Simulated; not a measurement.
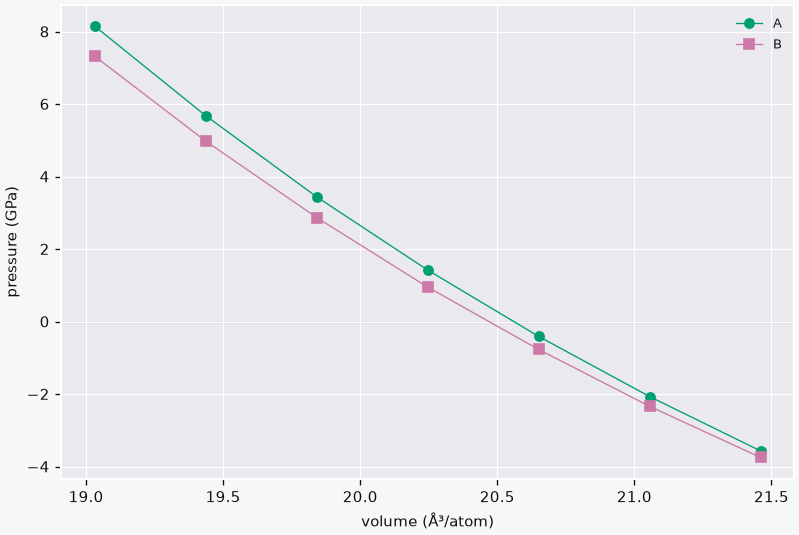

The plot gives the computed pressure against volume, with one curve for each functional, for AlP (space group F-43m). The labels are replaced by letters. In alphabetical order the cases are: PBEsol; r2SCAN.

Method: plane-wave DFT, no spin polarisation; energies at scaled volumes of the given cell, shape and fractions fixed, counted from the fit's minimum, third-order Birch-Murnaghan fit. All runs: no spin polarisation.

k mesh 8×8×8; occupations Fermi–Dirac; smearing width 0.05 eV; potentials built-in PAW.

Q: Which letter stands for which functional?

A: A: r2SCAN; B: PBEsol.

Run times: 16 timed runs behind this (inputs of 2 atoms) took 1 to 16 s of wall time each (median 2.1 s), on 2 threads of AMD EPYC 7R43 (Zen 3). The hosts were shared, and the program was a development build.
